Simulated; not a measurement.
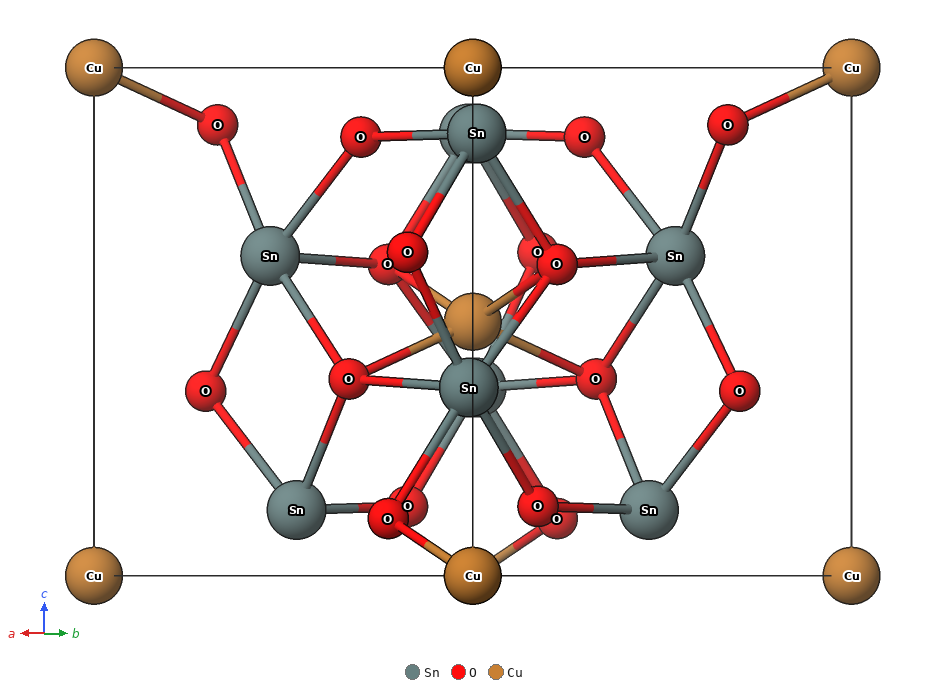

Ball-and-stick model, viewed along [110]. The lines enclose the conventional unit cell; boundary atoms appear with their images.

The lattice constants are a = 6.83 Å, b = 6.83 Å, c = 6.48 Å, α = 90.00°, β = 90.00°, γ = 90.00°.

Connected in the drawing: Cu–O up to 2.57 Å, O–Sn up to 2.59 Å (cut-off distances).

The composition is CuSn₄O₈.

Q: Which of the Bravais lattices applies?

A: Body-centred tetragonal.

Q: What is Cu bonded to?

A: Four O at about 2.0 Å. Some metal-metal contacts may not be counted.

Q: How far does the bonding extend?

A: The bonds build a three-dimensional framework.

Source of the structure: a structure listed in the Materials Project, repeated into a supercell with a point defect put in. Later steps of the study changed the cell or its atoms. It was the input of a calculation with the program.

Timing: a run of the PBE path search behind this (13 atoms in its input) took 26 s on 4 threads of AMD EPYC 9R45 (Zen 5), with a peak memory of 1.2 GiB. The host was shared, so the time is rough. The program was a development build.
